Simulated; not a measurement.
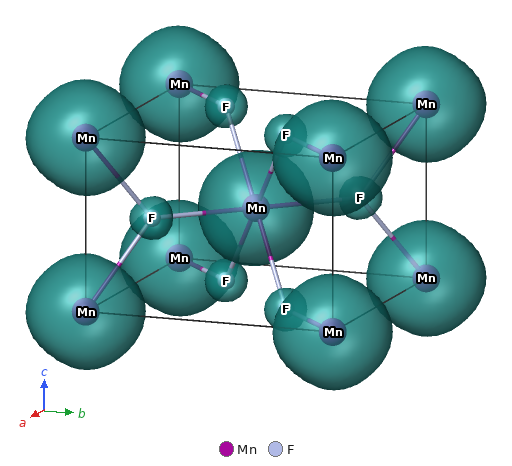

The picture shows: MnF₂. Isosurfaces of the spin density at +0.1 (teal) and −0.1 e/Å³ (pink), seen slightly off an axis. Sticks mark near contacts.

Space group P4₂/mnm; the SCF solution may not be the lowest one; the program warned that another magnetic order may lie lower; spin-polarised.

Method: DFT PBE, scalar-relativistic, plane waves, PAW.

In a PAW calculation such maps are meaningful between the atoms, not at the nuclei.

### Which atoms carry the moments, and with what signs?

The largest spin moments sit on Mn: +4.2 μB (×2) in one cell of 6 atoms, with smaller moments on other sites: F (up to +0.10 μB): parallel moments (a ferromagnetic arrangement) in this solution. The cell of the calculation (6 atoms) carries 10.0 μB of net spin moment. Only one sign reaches the isovalue.

Cost: a run of the PBE cell relaxation behind this (6 atoms in its input) took 2.3 min (wall time) on 2 threads of AMD EPYC 7R43 (Zen 3), with a peak memory of 0.58 GiB. The host was shared with other jobs. The program was a development build.
